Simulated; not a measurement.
Band-structure calculation of HfO$_{2}$ (part 2 of 2)

The same run, continued: HfO$_{2}$ (Pca2₁, 12 atoms in the cell); DFT, HSE06, plane waves, PAW, no spin polarisation; cutoff 420 eV, 4×4×4 k-mesh, fixed occupations. The structure derives from a Materials Project entry. The geometry comes from this level: r2SCAN (a point of a series of strains). It belongs to a series of runs on one base structure; here: uniaxial_z strain +1.0%.

Geometry of the input (Å; fractional positions):
```
5.2465  0.0000  0.0000
0.0000  5.0304  0.0000
0.0000  0.0000  5.1099
Hf 0.0328  0.2668  0.2400
Hf 0.4672  0.2668  0.7400
Hf 0.5328  0.7332  0.2400
Hf 0.9672  0.7332  0.7400
O  0.3657  0.0682  0.3827
O  0.1343  0.0682  0.8827
O  0.7308  0.4620  0.4903
O  0.7692  0.4620  0.9903
O  0.2692  0.5380  0.9903
O  0.2308  0.5380  0.4903
O  0.8657  0.9318  0.3827
O  0.6343  0.9318  0.8827
```

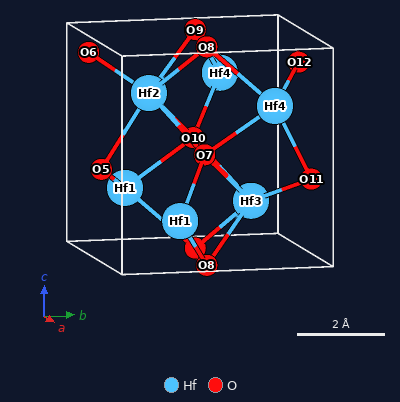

*The input geometry (ball-and-stick view of the cell of the calculation, seen slightly off an axis; atoms are numbered from 1 in the order of the input).*

Output, continued
```
--- Stress (GPa, compression-positive) ---
       -1.222392       0.000000      -0.000000
        0.000000      -1.306960       0.000000
       -0.000000       0.000000      -4.138249
  P = ⅓ Tr σ = -2.2225 GPa (-22.225 kbar)
--- Band table (eV; the first three rows and the last of 27) ---
  k-point 0: bands = ["-49.4189", "-49.3969", "-49.3967", "-49.3954", "-17.1647", "-17.1476", "-17.1361", "-16.8412", "-16.7790", "-16.7604", "-16.7589", "-16.7331", "-16.7238", "-16.6116", "-16.5934", "-16.5883", "-6.1259", "-4.6413", "-4.4913", "-4.4835", "-3.9226", "-3.8232", "-3.7984", "-3.6672", "0.6993", "0.7057", "0.7100", "0.7111", "0.7156", "0.7184", "0.7191", "0.7202", "0.7203", "0.7234", "0.7245", "0.7280", "0.7286", "0.7312", "0.7345", "0.7349", "0.7363", "0.7383", "0.7440", "0.7460", "0.7533", "0.7534", "0.7542", "0.7554", "0.7855", "0.7977", "0.7982", "0.8889", "7.7896", "7.8785", "8.0245", "8.7143", "8.8832", "8.9460", "10.3034", "10.3717", "10.3978", "10.4520", "10.8999", "11.3236", "11.3923", "11.7331", "11.7397", "11.9785", "12.2209", "12.3845", "12.4996", "12.5738", "12.8672", "13.4864", "13.6257", "13.6647", "20.2150", "20.6039", "20.7110", "21.1134", "21.2161", "21.2371", "21.3139"]
  k-point 1: bands = ["-49.4155", "-49.3989", "-49.3969", "-49.3968", "-17.1035", "-17.0978", "-17.0967", "-16.9011", "-16.8104", "-16.7658", "-16.7648", "-16.7399", "-16.6915", "-16.6507", "-16.6305", "-16.6121", "-5.8502", "-4.6151", "-4.5848", "-4.5062", "-4.0484", "-3.8125", "-3.7911", "-3.7524", "0.6982", "0.7049", "0.7097", "0.7104", "0.7163", "0.7169", "0.7190", "0.7213", "0.7232", "0.7246", "0.7263", "0.7275", "0.7288", "0.7290", "0.7347", "0.7358", "0.7383", "0.7391", "0.7463", "0.7470", "0.7512", "0.7532", "0.7554", "0.7586", "0.7814", "0.7943", "0.8016", "0.8681", "7.9278", "8.0919", "8.4306", "8.7976", "9.0705", "9.4616", "9.8141", "9.9447", "10.1733", "10.5695", "10.6212", "11.3036", "11.3387", "11.5044", "11.7778", "11.9733", "12.0747", "12.2283", "12.5581", "12.6057", "12.8565", "13.4108", "13.5262", "13.5325", "20.0571", "20.4774", "20.5952", "21.0032", "21.2337", "21.3595", "21.4488"]
  k-point 2: bands = ["-49.4072", "-49.4072", "-49.3968", "-49.3968", "-17.0148", "-17.0148", "-16.9953", "-16.9953", "-16.8678", "-16.8678", "-16.7489", "-16.7489", "-16.6675", "-16.6675", "-16.6513", "-16.6513", "-5.1813", "-5.1813", "-4.5585", "-4.5585", "-3.9505", "-3.9505", "-3.7932", "-3.7932", "0.6992", "0.6992", "0.7121", "0.7121", "0.7132", "0.7132", "0.7185", "0.7185", "0.7275", "0.7275", "0.7281", "0.7281", "0.7328", "0.7328", "0.7355", "0.7355", "0.7414", "0.7414", "0.7422", "0.7422", "0.7488", "0.7488", "0.7635", "0.7635", "0.7855", "0.7855", "0.8247", "0.8247", "8.2288", "8.2288", "9.1327", "9.1327", "9.3738", "9.3738", "9.7501", "9.7501", "9.9342", "9.9342", "10.9575", "10.9575", "11.0816", "11.0816", "11.7842", "11.7842", "11.8952", "11.8952", "12.6924", "12.6924", "13.3111", "13.3111", "13.4217", "13.4217", "19.9677", "19.9677", "20.7078", "20.7078", "21.4631", "21.4631", "21.5607"]
  k-point 26: bands = ["-49.4020", "-49.4020", "-49.4020", "-49.4020", "-17.1405", "-17.1405", "-17.1405", "-17.1405", "-16.6828", "-16.6828", "-16.6828", "-16.6828", "-16.6439", "-16.6439", "-16.6439", "-16.6439", "-4.9742", "-4.9742", "-4.9742", "-4.9742", "-3.7803", "-3.7803", "-3.7803", "-3.7803", "0.7083", "0.7083", "0.7083", "0.7083", "0.7171", "0.7171", "0.7171", "0.7171", "0.7289", "0.7289", "0.7289", "0.7289", "0.7308", "0.7308", "0.7308", "0.7308", "0.7420", "0.7420", "0.7420", "0.7420", "0.7546", "0.7546", "0.7546", "0.7546", "0.7976", "0.7976", "0.7976", "0.7976", "9.1243", "9.1243", "9.1243", "9.1243", "9.5648", "9.5648", "9.5648", "9.5648", "10.5946", "10.5946", "10.5946", "10.5946", "11.3864", "11.3864", "11.3864", "11.3864", "12.1064", "12.1064", "12.1064", "12.1064", "12.7890", "12.7890", "12.7890", "12.7890", "19.9747", "19.9747", "19.9747", "19.9747", "21.3293", "21.3293", "21.3293"]
```

File rho_z.tsv
```
# z_ang	rho[e/angstrom^3]
# format = dft-planar-average/11
# lattice	5.246506290	0.000000000	0.000000000
# lattice	0.000000000	5.030368924	0.000000000
# lattice	0.000000000	0.000000000	5.109892005
# sites	12
# site	72	0.171857091	1.342162910	1.226186607
# site	72	2.451396054	1.342162910	3.781132610
# site	72	2.795110236	3.688206014	1.226186607
# site	72	5.074649199	3.688206014	3.781132610
# site	8	1.918441699	0.343050313	1.955511637
# site	8	0.704811446	0.343050313	4.510457640
# site	8	3.834207044	2.324272825	2.505611558
# site	8	4.035552391	2.324272825	5.060557560
# site	8	1.412299246	2.706096099	5.060557560
# site	8	1.210953899	2.706096099	2.505611558
# site	8	4.541694844	4.687318611	1.955511637
# site	8	3.328064591	4.687318611	4.510457640
0.000000	7.432594e-1
0.141941	6.357247e-1
0.283883	5.233304e-1
0.425824	4.646239e-1
0.567766	5.370483e-1
0.709707	7.900795e-1
0.851649	1.207684e0
0.993590	1.681787e0
1.135532	2.036304e0
1.277473	2.126906e0
1.419414	1.944351e0
1.561356	1.616458e0
1.703297	1.299904e0
1.845239	1.081326e0
1.987180	9.673626e-1
2.129122	9.196845e-1
2.271063	8.846420e-1
2.413005	8.272957e-1
2.554946	7.432594e-1
2.696887	6.357247e-1
2.838829	5.233304e-1
2.980770	4.646239e-1
3.122712	5.370483e-1
3.264653	7.900795e-1
3.406595	1.207684e0
3.548536	1.681787e0
3.690478	2.036304e0
3.832419	2.126906e0
3.974360	1.944351e0
4.116302	1.616458e0
4.258243	1.299904e0
4.400185	1.081326e0
4.542126	9.673626e-1
4.684068	9.196845e-1
4.826009	8.846420e-1
4.967951	8.272957e-1
```

File v_z.tsv
```
# z_ang	v_es[eV]	v_tot[eV]
# format = dft-planar-average/11
# xc	hse06
# density_cutoff_ev	1680
# datasets	Hf=:simpson_from_first_knot:soft:fock:shift=0	O=:simpson_from_first_knot:soft:fock:shift=0
# lattice	5.246506290	0.000000000	0.000000000
# lattice	0.000000000	5.030368924	0.000000000
# lattice	0.000000000	0.000000000	5.109892005
# sites	12
# site	72	0.171857091	1.342162910	1.226186607
# site	72	2.451396054	1.342162910	3.781132610
# site	72	2.795110236	3.688206014	1.226186607
# site	72	5.074649199	3.688206014	3.781132610
# site	8	1.918441699	0.343050313	1.955511637
# site	8	0.704811446	0.343050313	4.510457640
# site	8	3.834207044	2.324272825	2.505611558
# site	8	4.035552391	2.324272825	5.060557560
# site	8	1.412299246	2.706096099	5.060557560
# site	8	1.210953899	2.706096099	2.505611558
# site	8	4.541694844	4.687318611	1.955511637
# site	8	3.328064591	4.687318611	4.510457640
0.000000	1.177414e1	2.266021e0
0.141941	1.252089e1	3.469020e0
0.283883	1.262974e1	3.936426e0
0.425824	1.232928e1	3.840333e0
0.567766	1.171085e1	3.322283e0
0.709707	1.061055e1	2.165269e0
0.851649	9.392095e0	6.454146e-1
0.993590	8.592833e0	-5.672021e-1
1.135532	8.172586e0	-1.517956e0
1.277473	7.857779e0	-2.234998e0
1.419414	7.247072e0	-3.034116e0
1.561356	6.847774e0	-3.595285e0
1.703297	7.044356e0	-3.487489e0
1.845239	7.606404e0	-2.986167e0
1.987180	8.148558e0	-2.428463e0
2.129122	8.886335e0	-1.560030e0
2.271063	9.744867e0	-4.801985e-1
2.413005	1.067110e1	7.496641e-1
2.554946	1.177414e1	2.266021e0
2.696887	1.252089e1	3.469020e0
2.838829	1.262974e1	3.936426e0
2.980770	1.232928e1	3.840333e0
3.122712	1.171085e1	3.322283e0
3.264653	1.061055e1	2.165269e0
3.406595	9.392095e0	6.454146e-1
3.548536	8.592833e0	-5.672021e-1
3.690478	8.172586e0	-1.517956e0
3.832419	7.857779e0	-2.234998e0
3.974360	7.247072e0	-3.034116e0
4.116302	6.847774e0	-3.595285e0
4.258243	7.044356e0	-3.487489e0
4.400185	7.606404e0	-2.986167e0
4.542126	8.148558e0	-2.428463e0
4.684068	8.886335e0	-1.560030e0
4.826009	9.744867e0	-4.801985e-1
4.967951	1.067110e1	7.496641e-1
```

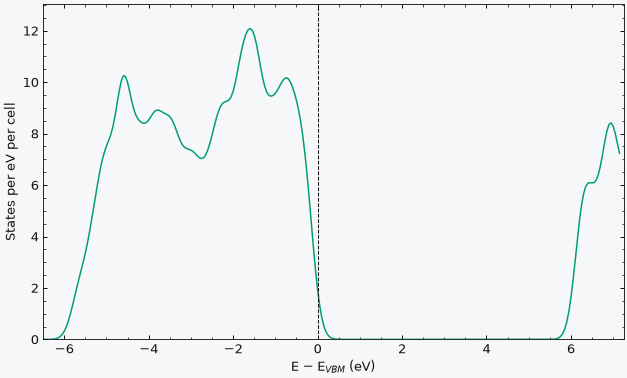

*Density of states (the curve is built from the levels of the k mesh with Gaussians 0.4 eV wide, which also blur the band edges), with energies from the valence-band top.*

There is a gap of 6.10 eV on the k-point mesh. Small ripples come from the finite k-point mesh.

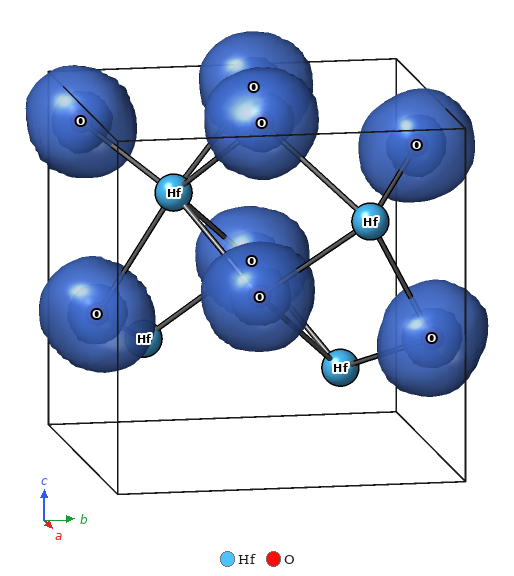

*Isosurface of the ELF at 0.75 (blue), seen slightly off an axis. Only the valence region is drawn (cores and ρ < 0.01 e/Å³ removed). Sticks mark near contacts. The outline is the cell set on symmetry axes.*

Profiles from the grid: Hf–O (2.03 Å): the ELF peaks at about 0.85 in the valence shell of O, 0.6 Å from its nucleus, and drops to about 0.20 between the two atoms. Hf–O (2.12 Å): the ELF peaks at about 0.85 in the valence shell of O, 0.6 Å from its nucleus, and drops to about 0.20 between the two atoms. The plotted fields are those of the smooth pseudo-waves, so they aren't physical inside the PAW spheres.

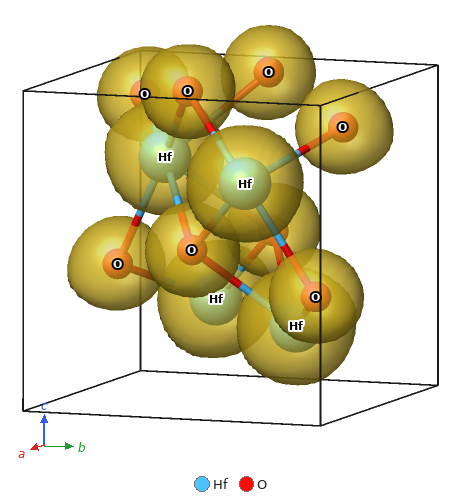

*Isosurface of the valence charge density (pseudo) at 1 e/Å³ (yellow), seen slightly off an axis. Sticks mark near contacts. The outline is the cell set on symmetry axes.*

At this value the density breaks into separate islands; it holds about 80 % of the electrons treated as valence (semicore included). It is pinched off along the Hf–O (2.03 Å), Hf–O (2.12 Å) and Hf–O (2.24 Å) contacts. On the grid the lowest density along these lines, outside the cores, is 0.82 e/Å³ (Hf–O, 2.03 Å), 0.65 e/Å³ (Hf–O, 2.12 Å) and 0.48 e/Å³ (Hf–O, 2.24 Å).

Key numbers

| quantity | value |
| --- | --- |
| outcome | converged |
| space group (tolerance 0.01 Å) | Pca2₁ (29) |
| electrons treated | 152 |
| free energy | −67447.1237 eV |
| Fermi energy | 13.665 eV |
| gap on the k-point mesh | 6.10 eV |
| pressure | −2.22 GPa |
| largest force (length of the vector) | 0.057 eV/Å |
| hardware | 1 × NVIDIA H100 80GB HBM3, 2 threads of AMD EPYC (Zen 3), 1656 GiB of memory available, shared host |
| wall time | 1.8 min (CPU time 3 min) |
| peak memory | 3.7 GiB |

Notes

The program warns: the exchange loop's threshold is looser than advised for the stress; the SCF threshold is looser than advised for the printed stress. Spin–orbit coupling is left out, which matters for Hf.
